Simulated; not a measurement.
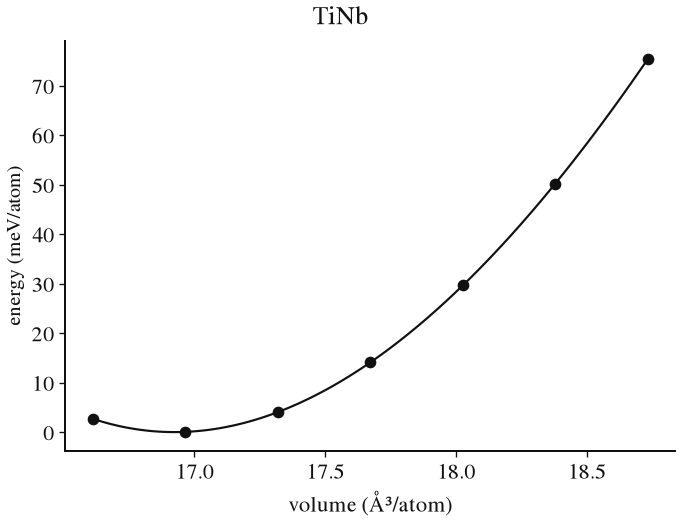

The plot gives the computed energy against volume for TiNb, space group Cmmm (No. 65).

Structure:
```yaml
crystal:
  lattice:
    - [1.64100, -2.31805, 0.00000]
    - [1.64100, 2.31805, 0.00000]
    - [0.00000, 0.00000, 4.64595]
  atoms:
    - { symbol: Nb, position: [0.00000, 0.00000, 0.00000] }
    - { symbol: Ti, position: [0.50000, 0.50000, 0.50000] }
```

Method: plane-wave DFT, no spin polarisation; energies at scaled volumes of the given cell, shape and fractions fixed, counted from the fit's minimum, third-order Birch-Murnaghan fit. Level: PBEsol.

- k mesh: 10×10×6
- occupations: Fermi–Dirac
- smearing width: 0.05 eV
- potentials: built-in PAW
- wave cutoff: 420 eV
- density cutoff: 1680 eV

From this curve and the settings, what does the calculation give for the pressure at the same points?

The pressure falls from 2.79 GPa at volume 16.61 Å³/atom to −12.36 GPa at 18.73 Å³/atom, and changes sign near 16.93 Å³/atom.

```csv
volume (Å³/atom),pressure (GPa)
16.61,2.79
16.97,-0.36
17.32,-3.22
17.67,-5.84
18.03,-8.22
18.38,-10.39
18.73,-12.36
```

Limits of the calculation: the atomic fractions, and in a volume scan the shape, are frozen while scaling, which makes layered, chain and framework solids too stiff.

Run time: a run of the PBEsol equation of state behind this (2 atoms in its input) took 27 s on one thread of Intel Xeon at 2.3 GHz. The host was shared, and the program was a development build.
